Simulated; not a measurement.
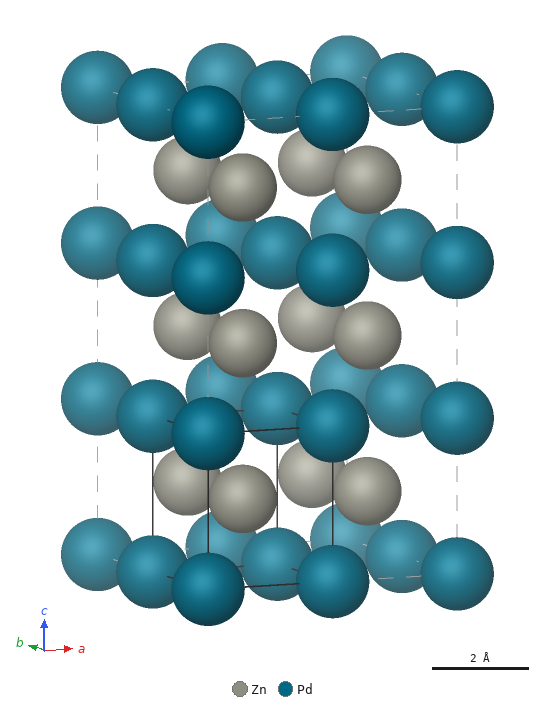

Crystal structure, spheres-only style, seen slightly off an axis. The drawing covers 2×2×3 cells, and the solid lines enclose one conventional unit cell. Cell: a = 2.850 Å, b = 2.850 Å, c = 3.289 Å, α = 90.00°, β = 90.00°, γ = 90.00°.

Describe the crystal.

- Composition: ZnPd.
- It is primitive tetragonal, space group P4/mmm (No. 123).
- Cell content: 1 Zn, 1 Pd, that is 1 formula unit.
- The Zn atoms are each bonded to eight Pd and four Zn (about 2.6 Å to Pd, 2.8 Å to Zn). About every Pd there are eight Zn and four Pd (about 2.6 Å to Zn, 2.8 Å to Pd).

The initial geometry was a structure as deposited in the Crystallography Open Database. The cell was then strained or its atoms displaced on purpose. It was the input of a calculation with the program.

At this level of theory the cell isn't at rest (compressed, at 13 GPa), so its distances can differ from those at equilibrium, the more so the softer the solid.

Cost: the run behind this (2 atoms in its input) needed 28 s (wall time) on one thread (processor not recorded). The command was `dft run input.yaml --threads 1 --pin off --max-ram 2048MiB --backend cpu --events-out ev --progress --plain --runs-dir out`. The program was a development build.
